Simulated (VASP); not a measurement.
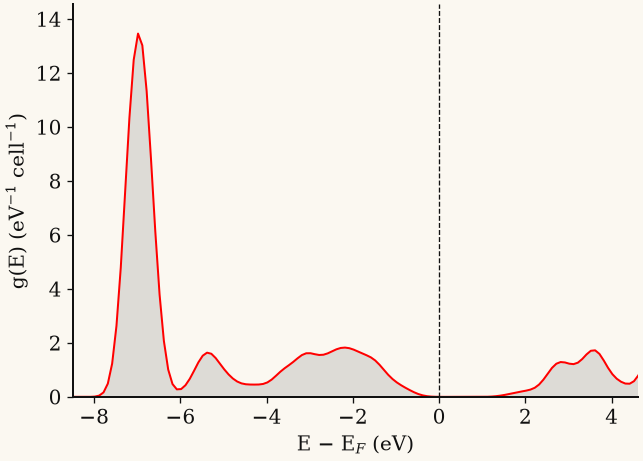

Density of states of zincblende ZnSe, space group F-43m (No. 216), 2 atoms in the primitive cell (cubic a = 5.641 Å). Level of theory: PBEsol, VASP PAW PBE potentials, release 64 (Zn, Se), no spin polarisation, no spin-orbit coupling, 8×8×8 k mesh, 520 eV cutoff, Gaussian smearing of 0.03 eV; code VASP. Energies are counted from the Fermi level, put mid-gap where there is a gap. The DOS curve is built from the levels of the k mesh with Gaussians 0.55 eV wide, which also blur the band edges; ripples of that width can come from the mesh.

There is a gap; over the k points computed it is 1.23 eV (direct to within 0.02 eV). Within the window shown, the tallest peak of the filled states lies 6.4 eV under the valence-band top, at about 13 states per eV and cell.

The PAW data sets were made with another functional. Spin-orbit coupling is left out, which matters for Se. LDA, GGA and most meta-GGA functionals understate gaps. The cell was relaxed beforehand with PBEsol.

The PBEsol band structure behind this (2 atoms in its input) needed 31 s of wall time on one MPI rank of Intel Xeon 6975P-C (Granite Rapids). Launch command: `mpirun -np 1 vasp_std > vasp.out`. The host was shared with other jobs.
